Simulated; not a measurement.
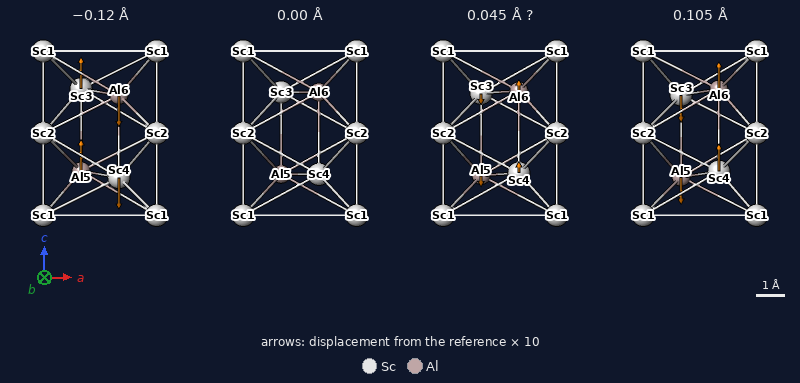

Solid Sc2Al (P6_3/mmc): a normal mode at the zone centre is frozen in with the cell fixed, the amplitude being the largest displacement of an atom. A ball-and-stick model of the cell of the calculation, seen along the b axis. Orange arrows: displacements from the reference.

All numbers below come from DFT PBEsol, scalar-relativistic, plane waves, PAW. Set-up: plane-wave cutoff 420 eV; k-point mesh 12 × 12 × 8; occupations gaussian; smearing width 0.15 eV; no spin polarisation. Energies (free energies at the smearing named) are counted from the relaxed crystal.

```csv
largest displacement (Å),energy change (meV/cell)
−0.120,31.9
−0.060,7.9
0.000,0.0
0.015,0.5
0.030,2.0
0.045,?
0.075,12.4
0.090,17.9
0.105,24.4
```

Fill in the missing row.

A straight line between the two neighbours gives 5.5 meV/cell. A cubic through the four nearest rows (0.015, 0.030, 0.075, 0.090) gives, with Lagrange weights, (−0.3000)(0.5) + (1.0000)(2.0) + (0.5000)(12.4) + (−0.2000)(17.9) = 4.5 meV/cell. The calculation gives 4.5 meV/cell, so the cubic is right to the digits shown and the straight line 1.0 meV/cell too high, as the curve bends upwards here.

The whole profile:

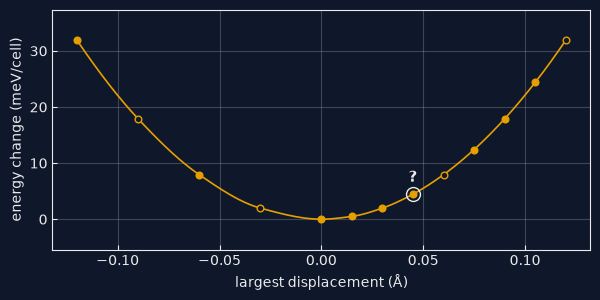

Wall times, where recorded: PBEsol single point (9 runs, 6 atoms), 12 to 28 s each on 1 to 2 threads; PBEsol phonon run, 3.7 min on 2 threads. They ran on Arm Neoverse V2 or Intel Xeon Platinum 8259CL (Skylake/Cascade Lake). This isn't a like-for-like benchmark. The hosts were shared, so the times are rough. The program was a development build.
